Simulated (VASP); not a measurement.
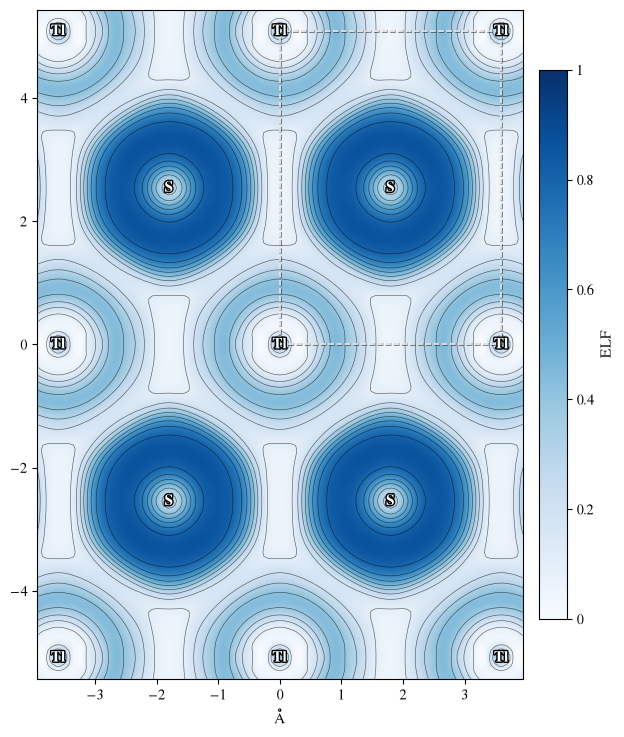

The picture shows: TlS. ELF on the (101̄) plane of the conventional cell.

Space group Pm-3m; a cell that goes back to a database of computed crystals (as listed there, or changed since), not necessarily the ambient phase.

Level of theory: Kohn-Sham DFT of a periodic cell, r2SCAN, VASP PAW PBE potentials, recommended in VASP 6.6.1.

Input file:

```
ALGO = Normal
EDIFF = 1E-6
ENCUT = 520
ISIF = 2
ISMEAR = 0
ISTART = 1
LASPH = T
LCHARG = T
LELF = T
LMIXTAU = T
LREAL = F
LVHAR = T
LWAVE = F
METAGGA = R2SCAN
NBANDS = 16
NELM = 100
PREC = Accurate
SIGMA = 0.1
```

Launched as:

```sh
cat potpaw_PBE.64/Tl_d/POTCAR potpaw_PBE.64/S/POTCAR > POTCAR
cp INCAR.step1 INCAR
mpirun -np 1 vasp_std > vasp.out
cp INCAR.step2 INCAR
mpirun -np 1 vasp_std > vasp.out
```

Below, planes, directions and counts refer to the conventional cell (a = 3.60 Å, b = 3.60 Å, c = 3.60 Å, α = 90.00°, β = 90.00°, γ = 90.00°).

What does the map show?

- Atoms in the plane: Tl and S.
- Tl–S (3.11 Å): the ELF peaks at about 0.85 in the valence shell of S, 0.8 Å from its nucleus, and drops to about 0.15 between the two atoms.

The r2SCAN single point behind this (2 atoms in its input) took 22 s of wall time on one MPI rank of Intel Xeon 6975P-C (Granite Rapids). The host was shared, so the time is rough.
